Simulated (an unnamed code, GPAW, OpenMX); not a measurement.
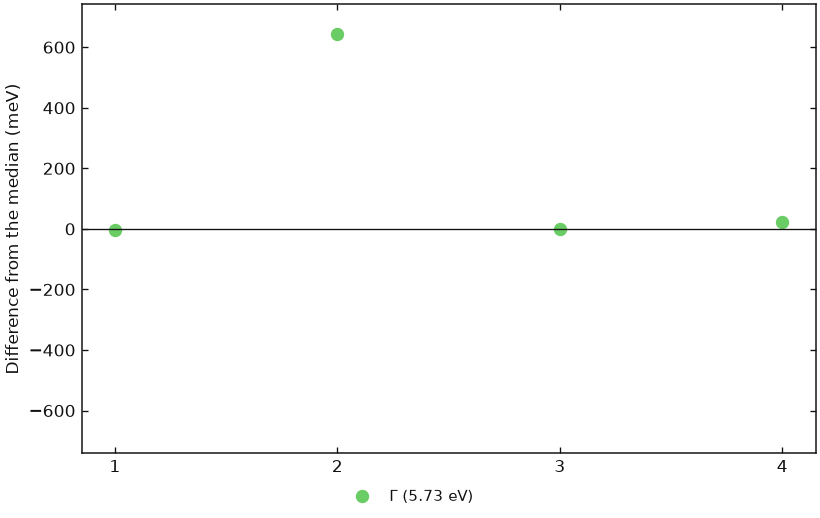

Direct gap at Γ, for SiO₂, space group R32 (No. 155), 9 atoms in the primitive cell; a = 7.951 Å, c = 7.850 Å (hexagonal axes). Four runs by three programs used PBE (no spin polarisation, no spin-orbit coupling) on the same cell and 5×5×5 k mesh. The plot shows each result less the median of the plane-wave and all-electron runs, which the legend gives. The cell is at 4 GPa in the unnamed code.

Q: The programs are the unnamed code, the unnamed code (PAW made for the crystal), GPAW and OpenMX. Which number lies farthest out, and which program is it likely to be?

A: Number 2, off by +645 meV at Γ; it is OpenMX (local basis). The numbers: 1 the unnamed code; 2 OpenMX; 3 the unnamed code (PAW made for the crystal); 4 GPAW.

The plane-wave and all-electron programs (unnamed code, GPAW and the unnamed code (PAW made for the crystal)) agree within 29 meV at this point. OpenMX departs by +645 meV (at Γ).

| program | kind | valence electrons | Γ (eV) |
| --- | --- | --- | --- |
| unnamed code | plane waves | 48 | 5.728 |
| OpenMX | local basis | 48 | 6.378 |
| unnamed code (PAW made for the crystal) | all-electron | – | 5.733 |
| GPAW | plane waves | 48 | 5.757 |

Settings. Unnamed-code PAW, 420 eV cutoff, Fermi-Dirac smearing of 0.05 eV (unnamed code). OpenMX 2013 PBE set, Si7.0-s2p2d1, O6.0-s2p2d1, grid cutoff 400 Ry, Fermi-Dirac smearing of 0.05 eV (OpenMX 3.8.5). PAW data sets made for the crystal, fixed occupations (unnamed code). GPAW PAW data sets (gpaw-data 1.2.1), 800 eV cutoff, Fermi-Dirac smearing of 0.05 eV (GPAW 26.7.0).

LDA, GGA and most meta-GGA functionals understate gaps. The usual form of SiO2 is α-quartz. OpenMX: the basis of atomic orbitals isn't converged, which shifts gaps and empty levels.

Timing: PBE single point in the unnamed code, 2.5 s on 4 threads. Each time covers all that its run computed. The hosts were shared with other jobs. The unnamed code was a development build.
